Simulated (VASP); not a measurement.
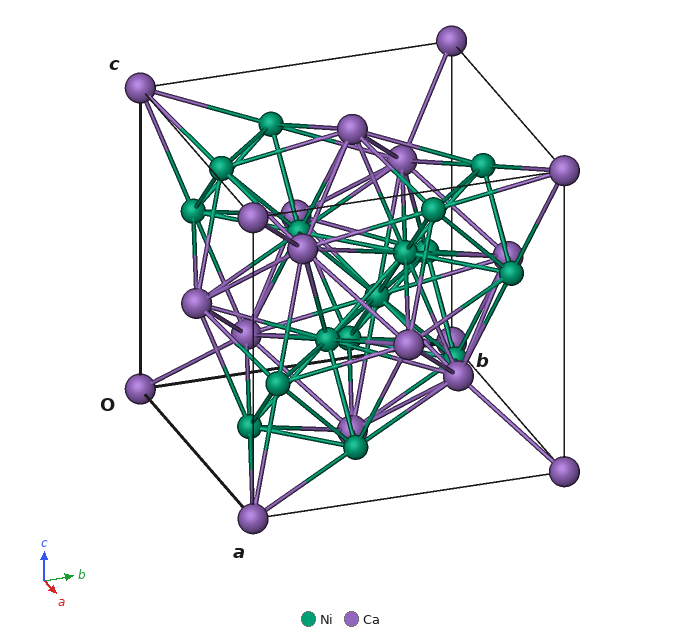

Crystal: CaNi₂, the geometry relaxed with VASP Kohn-Sham DFT of a periodic cell, BLYP with D3, VASP PAW PBE potentials, recommended in VASP. One unit cell is drawn above. The drawing is computed from the coordinates (standard cell, symmetry found to 0.002 Å).

```
Ni Ca
1.0
     7.04525    0.00000    0.00000
     0.00000    7.04525    0.00000
     0.00000    0.00000    7.04525
Ni Ca
16 8
Direct
  0.37500 0.87500 0.12500
  0.37500 0.62500 0.37500
  0.12500 0.87500 0.37500
  0.12500 0.62500 0.12500
  0.37500 0.37500 0.62500
  0.37500 0.12500 0.87500
  0.12500 0.37500 0.87500
  0.12500 0.12500 0.62500
  0.87500 0.87500 0.62500
  0.87500 0.62500 0.87500
  0.62500 0.87500 0.87500
  0.62500 0.62500 0.62500
  0.87500 0.37500 0.12500
  0.87500 0.12500 0.37500
  0.62500 0.37500 0.37500
  0.62500 0.12500 0.12500
  0.25000 0.25000 0.25000
  0.50000 0.00000 0.50000
  0.25000 0.75000 0.75000
  0.50000 0.50000 0.00000
  0.75000 0.25000 0.75000
  0.00000 0.00000 0.00000
  0.75000 0.75000 0.25000
  0.00000 0.50000 0.50000
```

Question: What is its point group?

Answer: m-3m (Oh), order 48, cubic system: three fourfold axes, four threefold axes, six twofold axes, nine mirror planes, an inversion centre.

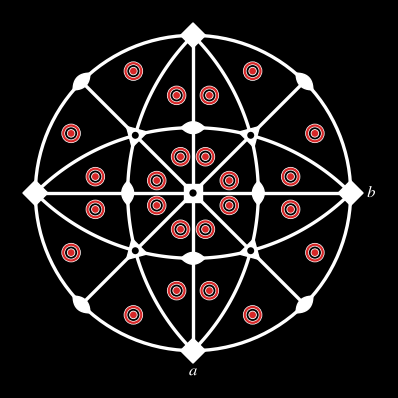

Stereographic projection: filled dots lie in the upper hemisphere, open rings in the lower; heavy lines are mirror planes (a heavy rim: a mirror in the plane of the page); lens, triangle, square and hexagon are 2-, 3-, 4- and 6-fold axes, a lens in an open square is −4, a triangle in an open hexagon −6; thin dashed diameters join the ends of axes that lie in the page; a small open circle marks inversion. The poles are one general form. The c axis points at the viewer.

Question: What does this class allow?

Answer: Class m-3m is centrosymmetric, so neither piezoelectric nor pyroelectric; it is not chiral. Its Laue class is m-3m.

The BLYP+D3 cell relaxation behind this (6 atoms in its input) took 8.2 min on one MPI rank of Intel Xeon Platinum 8559C (Emerald Rapids). Launch command: `mpirun -np 1 vasp_std > vasp.out`. The host was shared with other jobs.
